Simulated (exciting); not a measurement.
Pb

The calculation's input:

```
<input>
  <title>Pb</title>
  <structure speciespath="./" tshift="false">
    <crystal scale="1">
      <basevect>0.000000000000 6.498768246523 6.498768246523</basevect>
      <basevect>6.498768246523 0.000000000000 6.498768246523</basevect>
      <basevect>6.498768246523 6.498768246523 0.000000000000</basevect>
    </crystal>
    <species speciesfile="Pb.xml" rmt="2.3">
      <atom coord="0.500000000000 0.500000000000 0.500000000000"/>
      <atom coord="0.750000000000 0.750000000000 0.750000000000"/>
    </species>
  </structure>
  <groundstate do="fromscratch" ngridk="7 7 7" rgkmax="9" gmaxvr="14" lmaxapw="10" lmaxmat="10" lmaxvr="8" xctype="LDA_PW" stype="Methfessel-Paxton 1" swidth="0.00367493" nempty="10" ValenceRelativity="iora*" epsengy="1e-05" epspot="1e-05" maxscl="60" tforce="true" outputlevel="normal"/>
  <properties>
    <chargedensityplot>
      <plot3d>
        <box grid="25 25 25">
          <origin coord="0 0 0"/>
          <point coord="1 0 0"/>
          <point coord="0 1 0"/>
          <point coord="0 0 1"/>
        </box>
      </plot3d>
    </chargedensityplot>
    <elfplot>
      <plot3d>
        <box grid="25 25 25">
          <origin coord="0 0 0"/>
          <point coord="1 0 0"/>
          <point coord="0 1 0"/>
          <point coord="0 0 1"/>
        </box>
      </plot3d>
    </elfplot>
    <exccplot>
      <plot3d>
        <box grid="25 25 25">
          <origin coord="0 0 0"/>
          <point coord="1 0 0"/>
          <point coord="0 1 0"/>
          <point coord="0 0 1"/>
        </box>
      </plot3d>
    </exccplot>
  </properties>
</input>
```

Launched as:

```sh
OMP_NUM_THREADS=1 exciting_smp
```

Below, planes, directions and counts refer to the conventional cell (a = 6.88 Å, b = 6.88 Å, c = 6.88 Å, α = 90.00°, β = 90.00°, γ = 90.00°).

Space group Fd-3m; a structure from a database of computed crystals, not necessarily the ambient phase.

Level of theory: Kohn-Sham DFT of a periodic cell, LDA, all-electron LAPW+lo, shipped species files (exciting sodium).

Q: Predict the electron density and electron localisation function between the atoms.

A: Pb–Pb (2.98 Å): ρ is about 0.29 e/Å³ halfway; the ELF is about 0.40 at the midpoint: no localised pair shows between them.

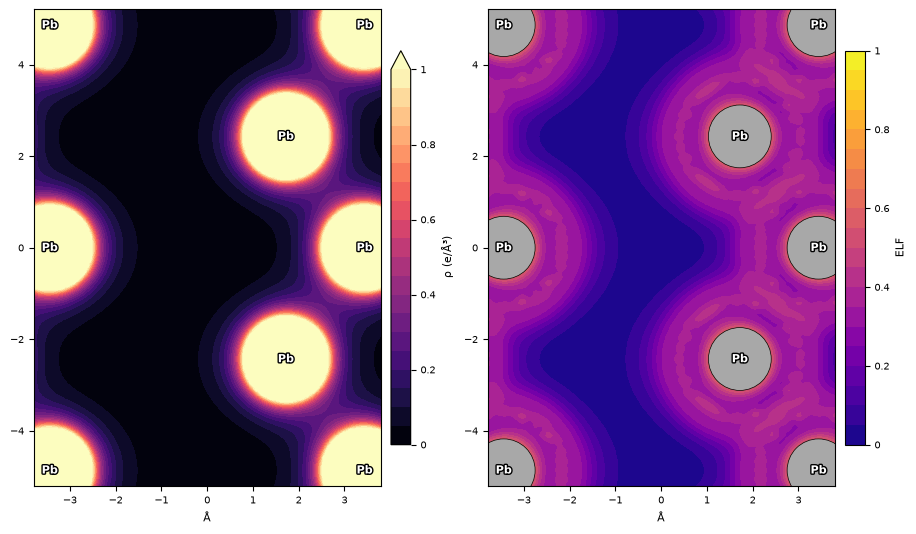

Computed electron density and electron localisation function on the (011) plane of the conventional cell, in this order. Grey discs cover the atomic cores in the ELF map. 

The calculation treats all electrons.

The LDA single point behind this (2 atoms in its input) took 3.2 min (wall time) on one thread of Arm Neoverse V1. The host was shared with other jobs.
